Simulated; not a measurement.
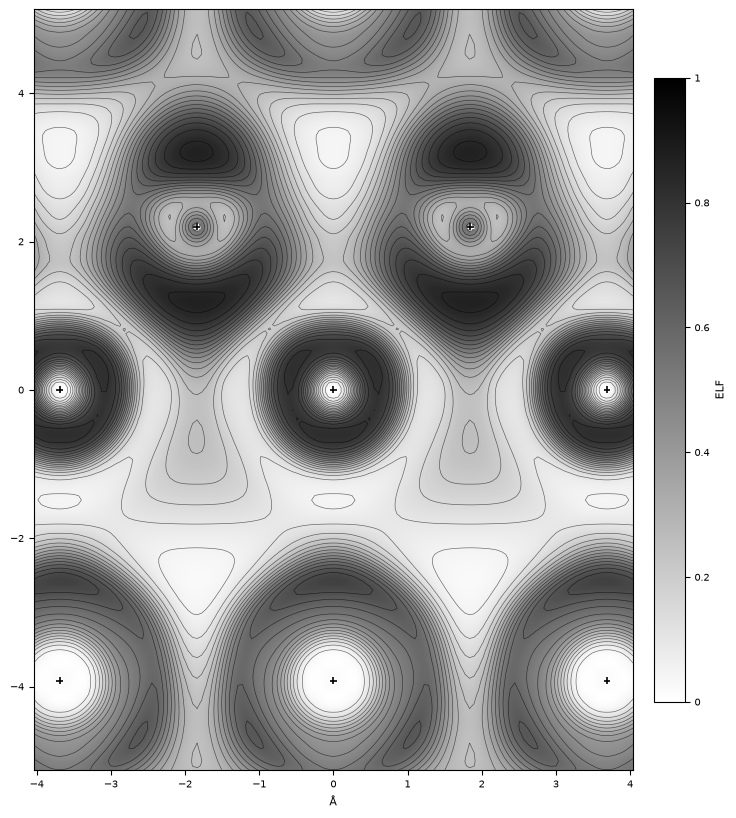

The ELF on a plane through atoms (crosses mark nuclei in the plane).

Computed with DFT PBE+D3(BJ), scalar-relativistic, plane waves, PAW.

Candidates:
A. ZrSiTe, a = 3.69 Å, b = 3.69 Å, c = 9.56 Å, α = 90.00°, β = 90.00°, γ = 90.00°. Space group P4/nmm; not relaxed (largest force 1.1 eV/Å); computed pressure about −3 GPa in this cell.
B. In₂Se₃, a = 4.02 Å, b = 4.02 Å, c = 26.07 Å, α = 90.00°, β = 90.00°, γ = 120.00°. Space group R-3m.

Which candidate gave the map?

Answer. Candidate A: ZrSiTe on the (100) plane of the conventional cell, which holds Zr, Si and Te. Zr–Si (2.87 Å): the ELF peaks at about 0.80 in the valence shell of Si, 1.0 Å from its nucleus, and is about 0.40 at the midpoint.

Timing: of two timed runs behind this, the shorter needed 27 s of wall time and the longer 7.9 min, on one thread of Intel Xeon Platinum 8259CL (Skylake/Cascade Lake) or Intel Xeon Platinum 8488C (Sapphire Rapids). Shared hosts; development build.
